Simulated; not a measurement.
# Geometry relaxation of MgGa$_{15}$As$_{16}$ (part 4 of 4)

The same run, continued: MgGa$_{15}$As$_{16}$ (defect cell, 32 atoms in the cell); DFT PBEsol, scalar-relativistic, plane waves, PAW, spin-polarised; cutoff 420 eV, 3×3×3 k-mesh, Gaussian smearing of 0.02 eV, collinear spins. The structure derives from a Materials Project entry. It belongs to a series of runs on one base structure; here: Mg on a Ga site (a), charge +0, atoms relaxed at the host's cell.

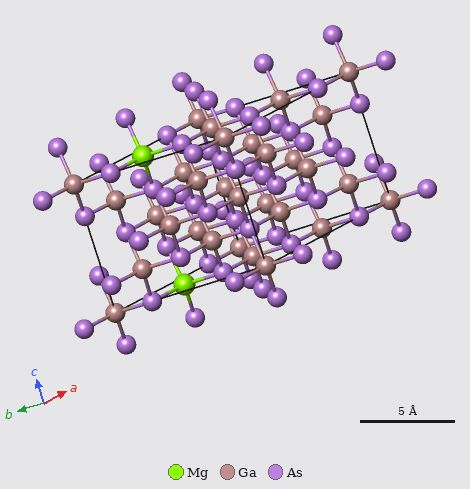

Figure 1. The geometry at step 4 of the log (ball-and-stick view of the cell of the calculation, seen at an oblique angle; bonded neighbours outside the cell are drawn too).

**Results in brief**

| quantity | value |
| --- | --- |
| outcome | converged |
| electrons treated | 445 |
| free energy | −135078.2185 eV |
| Fermi energy | 7.852 eV |
| gap on the k-point mesh | none (metallic) |
| net moment of the cell | 0.00 μB |
| integrated absolute moment | 0.00 μB |
| final volume | 724.50 Å³ |
| largest force (length of the vector) at the end | 0.003 eV/Å |
| wall time | 48 min (CPU time 3.1 h) |
| peak memory | 6 GiB |

**Remarks**

The program warns: some starting moments were not kept.

Hardware: 4 threads of Arm Neoverse N1. The machine was shared, and the program was a development build.
